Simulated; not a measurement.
## Geometry relaxation, with input and output: TiAl (part 2 of 2)

TiAl (2 atoms in the cell); DFT PBE, scalar-relativistic, plane waves, PAW, no spin polarisation; cutoff 420 eV, 16×16×12 k-mesh, Gaussian smearing of 0.1 eV. The structure derives from a Materials Project entry. It belongs to a series of runs on one base structure; here: relaxed at 40 GPa.

Geometry of the input (Å; fractional positions):
```
2.6284  0.0000  0.0000
0.0000  2.6284  0.0000
0.0000  0.0000  3.7888
Ti 0.5000  0.5000  0.5000
Al 0.0000  0.0000  0.0000
```

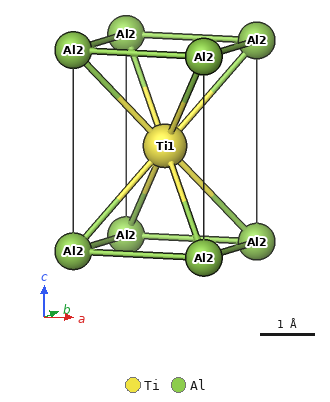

**Figure 1.** The geometry at step 2 of the log (ball-and-stick view of the cell of the calculation, seen slightly off an axis; atoms are numbered from 1 in the order of the input).

What the program printed, continued
```
SCF iter   1: F=—  HF=-3037.296912 eV  |F-HF|=—  |Δ(HF+E_count)|=         —  Δρ=2.07e-4  dr2=2.17e-5  ethr=1.49e-7  ⟨swp⟩=2.0  Hψ=23547  notcnv=0
preconditioner: auto → none  [metal: Δε(μ)=0.008 eV  Ē_g=6.368 eV  σ=0.100 eV  W_gap=0.04  n_scr=6 (ndim 8)  ℏωp=19.3 eV  f_vac=0.000  D(μ)=1.61/eV (n_scr^D=16)]
SCF iter   2: F=—  HF=-3037.296921 eV  |F-HF|=—  |Δ(HF+E_count)|=   9.20e-6  Δρ=8.44e-5  dr2=1.51e-6  ethr=1.45e-7  ⟨swp⟩=2.1  Hψ=4512  notcnv=0
iter 3 did not close the SCF: its close was put off for the readings that it lacked (scf_convergence_deferred on its scf_iter line)
SCF iter   3: F=-3037.296920 eV  HF=-3037.296920 eV  |F-HF|=3.16e-8  |Δ(HF+E_count)|=   6.61e-7  Δρ=1.84e-5  dr2=8.07e-8  ethr=1.00e-8  ⟨swp⟩=2.3  Hψ=4826  notcnv=0
iter 4 did not close the SCF: its close was put off for the readings that it lacked (scf_convergence_deferred on its scf_iter line)
SCF iter   4: F=-3037.296920 eV  HF=-3037.296920 eV  |F-HF|=1.40e-10  |Δ(HF+E_count)|=   1.56e-8  Δρ=1.96e-6  dr2=8.63e-10  ethr=5.38e-10  ⟨swp⟩=2.0  Hψ=4879  notcnv=0
iter 5 did not close the SCF: its close was put off for the readings that it lacked (scf_convergence_deferred on its scf_iter line)
SCF iter   5: F=-3037.296920 eV  HF=-3037.296920 eV  |F-HF|=1.77e-11  |Δ(HF+E_count)|=  3.01e-10  Δρ=3.40e-7  dr2=2.34e-11  ethr=5.76e-12  ⟨swp⟩=2.4  Hψ=5342  notcnv=0
SCF iter   6: F=-3037.296920 eV  HF=-3037.296920 eV  |F-HF|=4.55e-13  |Δ(HF+E_count)|=  6.82e-12  Δρ=3.79e-8  dr2=1.90e-13  ethr=1.00e-12  ⟨swp⟩=3.7  Hψ=13942  notcnv=0
SCF 3 converged in 6 iterations: F = -3037.296920 eV  dr2 = 1.90e-13
relax step   3: F+E_penalty+E_count = -3037.29692042 eV  Δ(F+E_penalty+E_count) = -2.695e-2 eV  max|allowed force component| = 1.578e-30 eV/Å  Δτ_max = 0.0000 Å  P = +39.999 GPa  Ω = 25.851 Å³  energy of the carried Pulay correction = +1.110e-4 eV  (6 SCF iters, dr2 threshold 2.00e-7 eV, accepted)
iter 1 solved again at ethr=5.62e-9 eV; its pass at ethr=3.10e-3 eV (dr2=8.43e-7 eV) is discarded
SCF iter   1: F=—  HF=-3037.296810 eV  |F-HF|=—  |Δ(HF+E_count)|=         —  Δρ=6.46e-5  dr2=1.00e-6  ethr=5.62e-9  ⟨swp⟩=2.1  Hψ=23324  notcnv=0
preconditioner: auto → none  [metal: Δε(μ)=0.005 eV  Ē_g=6.367 eV  σ=0.100 eV  W_gap=0.03  n_scr=6 (ndim 8)  ℏωp=19.3 eV  f_vac=0.000  D(μ)=1.62/eV (n_scr^D=16)]
SCF iter   2: F=—  HF=-3037.296826 eV  |F-HF|=—  |Δ(HF+E_count)|=   1.63e-5  Δρ=2.82e-5  dr2=1.56e-7  ethr=5.62e-9  ⟨swp⟩=2.0  Hψ=4845  notcnv=0
iter 3 did not close the SCF: its close was put off for the readings that it lacked (scf_convergence_deferred on its scf_iter line)
SCF iter   3: F=-3037.296826 eV  HF=-3037.296826 eV  |F-HF|=1.68e-9  |Δ(HF+E_count)|=   8.89e-9  Δρ=9.42e-6  dr2=1.44e-8  ethr=1.04e-9  ⟨swp⟩=1.0  Hψ=3781  notcnv=0
iter 4 did not close the SCF: its close was put off for the readings that it lacked (scf_convergence_deferred on its scf_iter line)
SCF iter   4: F=-3037.296826 eV  HF=-3037.296826 eV  |F-HF|=6.78e-11  |Δ(HF+E_count)|=  3.61e-10  Δρ=8.21e-7  dr2=1.34e-10  ethr=9.62e-11  ⟨swp⟩=1.8  Hψ=4329  notcnv=0
iter 5 did not close the SCF: its close was put off for the readings that it lacked (scf_convergence_deferred on its scf_iter line)
SCF iter   5: F=-3037.296826 eV  HF=-3037.296826 eV  |F-HF|=4.09e-12  |Δ(HF+E_count)|=  3.64e-12  Δρ=1.99e-7  dr2=9.13e-12  ethr=1.00e-12  ⟨swp⟩=2.5  Hψ=5514  notcnv=0
SCF iter   6: F=-3037.296826 eV  HF=-3037.296826 eV  |F-HF|=0.00e0  |Δ(HF+E_count)|=  1.36e-12  Δρ=1.85e-8  dr2=6.76e-14  ethr=1.00e-12  ⟨swp⟩=3.5  Hψ=13853  notcnv=0
SCF 4 converged in 6 iterations: F = -3037.296826 eV  dr2 = 6.76e-14
relax step   4: F+E_penalty+E_count = -3037.29682601 eV  Δ(F+E_penalty+E_count) = +9.441e-5 eV  max|allowed force component| = 4.684e-30 eV/Å  Δτ_max = 0.0000 Å  P = +39.998 GPa  Ω = 25.851 Å³  energy of the carried Pulay correction = +1.111e-4 eV  (6 SCF iters, accepted)
Crystal: 2 atoms, lattice volume = 25.849 Å³
iter 1 solved again at ethr=3.29e-8 eV; its pass at ethr=3.10e-3 eV (dr2=4.93e-6 eV) is discarded
SCF iter   1: F=—  HF=-3037.296382 eV  |F-HF|=—  |Δ(HF+E_count)|=         —  Δρ=1.59e-4  dr2=5.73e-6  ethr=3.29e-8  ⟨swp⟩=2.1  Hψ=23341  notcnv=0
preconditioner: auto → none  [metal: Δε(μ)=0.014 eV  Ē_g=6.368 eV  σ=0.100 eV  W_gap=0.08  n_scr=6 (ndim 8)  ℏωp=19.3 eV  f_vac=0.000  D(μ)=1.63/eV (n_scr^D=16)]
SCF iter   2: F=—  HF=-3037.296398 eV  |F-HF|=—  |Δ(HF+E_count)|=   1.59e-5  Δρ=6.98e-5  dr2=9.17e-7  ethr=3.29e-8  ⟨swp⟩=2.0  Hψ=4747  notcnv=0
SCF iter   3: F=—  HF=-3037.296398 eV  |F-HF|=—  |Δ(HF+E_count)|=   5.30e-8  Δρ=1.82e-5  dr2=5.15e-8  ethr=6.11e-9  ⟨swp⟩=1.0  Hψ=3784  notcnv=0
iter 4 did not close the SCF: its close was put off for the readings that it lacked (scf_convergence_deferred on its scf_iter line)
SCF iter   4: F=-3037.296398 eV  HF=-3037.296398 eV  |F-HF|=6.46e-11  |Δ(HF+E_count)|=  1.31e-10  Δρ=1.91e-6  dr2=5.16e-10  ethr=3.43e-10  ⟨swp⟩=2.1  Hψ=4719  notcnv=0
iter 5 did not close the SCF: its close was put off for the readings that it lacked (scf_convergence_deferred on its scf_iter line)
SCF iter   5: F=-3037.296398 eV  HF=-3037.296398 eV  |F-HF|=4.55e-12  |Δ(HF+E_count)|=  4.91e-11  Δρ=4.17e-7  dr2=2.15e-11  ethr=3.44e-12  ⟨swp⟩=2.4  Hψ=5567  notcnv=0
SCF iter   6: F=-3037.296398 eV  HF=-3037.296398 eV  |F-HF|=1.36e-12  |Δ(HF+E_count)|=  9.09e-13  Δρ=3.46e-8  dr2=1.66e-13  ethr=1.00e-12  ⟨swp⟩=3.9  Hψ=14107  notcnv=0
SCF 5 converged in 6 iterations: F = -3037.296398 eV  dr2 = 1.66e-13
relax step   5: F+E_penalty+E_count = -3037.29639822 eV  Δ(F+E_penalty+E_count) = +4.278e-4 eV  max|allowed force component| = 1.578e-30 eV/Å  Δτ_max = 0.0000 Å  P = +40.000 GPa  Ω = 25.849 Å³  energy of the carried Pulay correction = +1.115e-4 eV  (6 SCF iters, accepted)
Initial wavefunctions: pseudopotential atomic-orbital guess (no wavefunctions were taken with the density)
iter 1 solved again at ethr=2.64e-9 eV; its pass at ethr=3.10e-3 eV (dr2=3.96e-7 eV) is discarded
SCF iter   1: F=—  HF=-3037.296271 eV  |F-HF|=—  |Δ(HF+E_count)|=         —  Δρ=1.82e-5  dr2=2.56e-8  ethr=2.64e-9  ⟨swp⟩=2.9  Hψ=29880  notcnv=0
preconditioner: auto → none  [metal: Δε(μ)=0.015 eV  Ē_g=6.369 eV  σ=0.100 eV  W_gap=0.08  n_scr=6 (ndim 8)  ℏωp=19.3 eV  f_vac=0.000  D(μ)=1.63/eV (n_scr^D=16)]
SCF iter   2: F=—  HF=-3037.296288 eV  |F-HF|=—  |Δ(HF+E_count)|=   1.69e-5  Δρ=9.30e-6  dr2=1.35e-8  ethr=1.70e-10  ⟨swp⟩=2.1  Hψ=5762  notcnv=0
SCF iter   3: F=—  HF=-3037.296288 eV  |F-HF|=—  |Δ(HF+E_count)|=   1.47e-9  Δρ=5.31e-6  dr2=2.99e-9  ethr=8.98e-11  ⟨swp⟩=1.1  Hψ=3821  notcnv=0
iter 4 did not close the SCF: its close was put off for the readings that it lacked (scf_convergence_deferred on its scf_iter line)
SCF iter   4: F=-3037.296288 eV  HF=-3037.296288 eV  |F-HF|=1.18e-11  |Δ(HF+E_count)|=   1.73e-9  Δρ=5.71e-7  dr2=4.13e-11  ethr=2.00e-11  ⟨swp⟩=2.3  Hψ=5190  notcnv=0
iter 5 did not close the SCF: its close was put off for the readings that it lacked (scf_convergence_deferred on its scf_iter line)
SCF iter   5: F=-3037.296288 eV  HF=-3037.296288 eV  |F-HF|=5.46e-12  |Δ(HF+E_count)|=  5.00e-12  Δρ=1.88e-7  dr2=1.10e-11  ethr=1.00e-12  ⟨swp⟩=1.5  Hψ=4370  notcnv=0
SCF iter   6: F=-3037.296288 eV  HF=-3037.296288 eV  |F-HF|=4.55e-13  |Δ(HF+E_count)|=  4.55e-13  Δρ=5.67e-8  dr2=1.20e-12  ethr=1.00e-12  ⟨swp⟩=3.2  Hψ=12467  notcnv=0
SCF 6 converged in 6 iterations: F = -3037.296288 eV  dr2 = 1.20e-12
relax step   6: F+E_penalty+E_count = -3037.29628790 eV  Δ(F+E_penalty+E_count) = +1.103e-4 eV  max|allowed force component| = 4.733e-30 eV/Å  Δτ_max = 0.0000 Å  P = +39.997 GPa  Ω = 25.849 Å³  stress off target by 2.36e-2 GPa  SCF on the basis re-selected at this cell (its energy is not comparable with the rows above)  (6 SCF iters)
basis re-selected at this cell: Δ(F+E_penalty+E_count) = +1.103e-4 eV, ΔP = -0.003 GPa vs the last step (what re-selecting the basis moved, of the pressure what is left beyond the Pulay correction that the steps carried, after the strain that the cell walked since its last selection, with what the two solves' SCF thresholds leave and, on support functions, any second-order correction that the steps lacked; it is no measure of the basis error at this ecutwfc). This SCF's stress stands 2.36e-2 GPa from its target on what of the cell is left free (relax.cell.stress_tol is 8.00e-2 GPa) and its largest allowed force component is 4.73e-30 eV/Å (relax.f_tol is 8.00e-3 eV/Å): within both
SCF converged after 6 iterations
Free energy (F): -3037.296288 eV
Harris-Foulkes:  -3037.296288 eV  (|F-HF|=4.55e-13)
Internal energy: -3037.288148 eV  (E = F + TS)
E sigma→0 (E₀):  -3037.292218 eV
Entropy (-TS):   -0.008140 eV (-4.070 meV/atom)
Fermi energy:    14.244666 eV
--- Per-component energies (eV) ---
  E_band       = -114.043620
  E_kinetic    = 307.308832
  E_local      = -962.628073  (includes V_loc(G=0)·N_el)
  E_nonlocal   = 20.885554
  E_hartree    = 427.299983
  E_xc         = -141.495650
  E_vxc        = -156.588820  (∫ρ·V_xc dr)
  E_paw        = -1517.309204  (= ΣΔE_a)
  E_vpaw       = -177.621227  (= ΣTr[D̂ρ^β])
  E_aug_tail   = 0.000114  (compensation charges beyond the density's cutoff)
  E_ewald      = -1171.349704
  E_smearing   = -0.008140  (= −TS)
  E_closure    = 0.000000  (closes the sum)
  Σ components = -3037.296288   (vs F -3037.296288, Δ=0.00e0)
--- Forces (eV/Å), atoms counted from 1 ---
  atom   1  Ti     0.00000000     0.00000000     0.00000000
  atom   2  Al     0.00000000     0.00000000     0.00000000
  max |Σ_I F_I| component: 9.47e-30 eV/Å
--- Stress (GPa, compression-positive) ---
       40.007478       0.000000       0.000000
        0.000000      40.007478       0.000000
        0.000000       0.000000      39.976388
  P = ⅓ Tr σ = 39.9971 GPa (399.971 kbar)
--- Band table (eV; the first three rows and the last of 315) ---
  k-point 0: bands = ["-41.8504", "-18.3040", "-17.6272", "-17.6272", "4.1829", "11.8888", "13.0203", "14.3499", "17.0234", "17.0234", "18.5591", "22.3477"]
  k-point 1: bands = ["-41.8502", "-18.3076", "-17.6271", "-17.6271", "4.2644", "11.6746", "13.0362", "14.4120", "16.9880", "16.9880", "18.5606", "22.5245"]
  k-point 2: bands = ["-41.8497", "-18.3177", "-17.6269", "-17.6269", "4.5033", "11.1141", "13.0803", "14.5603", "16.8946", "16.8946", "18.5647", "22.9844"]
  k-point 314: bands = ["-41.5797", "-18.4194", "-18.4194", "-18.0922", "10.8992", "11.3861", "11.3861", "17.0366", "17.0944", "17.3976", "19.4940", "19.4940"]
--- Relaxed structure (5 steps of the walk, 5 accepted, 1 SCFs on fresh bases) ---
  F+E_penalty+E_count = -3037.29628790 eV   max|allowed force component| = 4.733e-30 eV/Å   (the final SCF, on the basis selected at the relaxed cell)
  cell:  # Å, volume = 25.8490 Å³
    - [2.622423170880961, 1.918034028942223e-34, 0.0]
    - [1.918034028942223e-34, 2.622423170880961, 0.0]
    - [0.0, 0.0, 3.758710100089239]
  atoms:
    - { symbol: Ti, position: [0.5, 0.5, 0.5] }
    - { symbol: Al, position: [9.15921255898811e-36, 5.724507849367569e-37, 0.0] }
```

Trajectory as extended XYZ (Å, eV, eV/Å), 6 frames, from step=1 to step=6
```
2
Lattice="2.6284 0.0000 0.0000 0.0000 2.6284 0.0000 0.0000 0.0000 3.7888" Properties=species:S:1:pos:R:3:forces:R:3 step=1 energy=-3037.37448 pressure_GPa=36.96
Ti    1.3142    1.3142    1.8944    0.0000   0.0000   0.0000
Al    0.0000    0.0000    0.0000    0.0000   0.0000   0.0000
2
Lattice="2.6152 0.0000 0.0000 0.0000 2.6152 0.0000 0.0000 0.0000 3.7643" Properties=species:S:1:pos:R:3:forces:R:3 step=2 energy=-3037.26997 pressure_GPa=41.04
Ti    1.3076    1.3076    1.8821    0.0000   0.0000   0.0000
Al    0.0000    0.0000    0.0000    0.0000   0.0000   0.0000
2
Lattice="2.6193 0.0000 0.0000 0.0000 2.6193 0.0000 0.0000 0.0000 3.7681" Properties=species:S:1:pos:R:3:forces:R:3 step=3 energy=-3037.29692 pressure_GPa=40.00
Ti    1.3096    1.3096    1.8840    0.0000   0.0000   0.0000
Al    0.0000    0.0000    0.0000    0.0000   0.0000   0.0000
2
Lattice="2.6202 0.0000 0.0000 0.0000 2.6202 0.0000 0.0000 0.0000 3.7654" Properties=species:S:1:pos:R:3:forces:R:3 step=4 energy=-3037.29683 pressure_GPa=40.00
Ti    1.3101    1.3101    1.8827    0.0000   0.0000   0.0000
Al    0.0000    0.0000    0.0000    0.0000   0.0000   0.0000
2
Lattice="2.6224 0.0000 0.0000 0.0000 2.6224 0.0000 0.0000 0.0000 3.7587" Properties=species:S:1:pos:R:3:forces:R:3 step=5 energy=-3037.29640 pressure_GPa=40.00
Ti    1.3112    1.3112    1.8794    0.0000   0.0000   0.0000
Al    0.0000    0.0000    0.0000    0.0000   0.0000   0.0000
2
Lattice="2.6224 0.0000 0.0000 0.0000 2.6224 0.0000 0.0000 0.0000 3.7587" Properties=species:S:1:pos:R:3:forces:R:3 step=6 energy=-3037.29629 pressure_GPa=40.00
Ti    1.3112    1.3112    1.8794    0.0000   0.0000   0.0000
Al    0.0000    0.0000    0.0000    0.0000   0.0000   0.0000
```

Summary

| quantity | value |
| --- | --- |
| outcome | converged |
| space group (tolerance 0.01 Å) | P4/mmm (123) |
| electrons treated | 15 |
| free energy | −3037.2963 eV |
| Fermi energy | 14.245 eV |
| gap on the k-point mesh | none (metallic) |
| pressure | 40.00 GPa |
| final volume | 25.85 Å³ |
| largest force (length of the vector) at the end | under 0.001 eV/Å |
| final cell | a = 2.622 Å, b = 2.622 Å, c = 3.759 Å, α = 90.00°, β = 90.00°, γ = 90.00° |
| hardware | 1 thread of Intel Xeon @ 2.70GHz, 189 GiB of memory available, shared host |
| wall time | 34 s |
| peak memory | 0.44 GiB |

Notes

The cell was relaxed to the target pressure of the input; what is minimised is then the enthalpy E + pV.
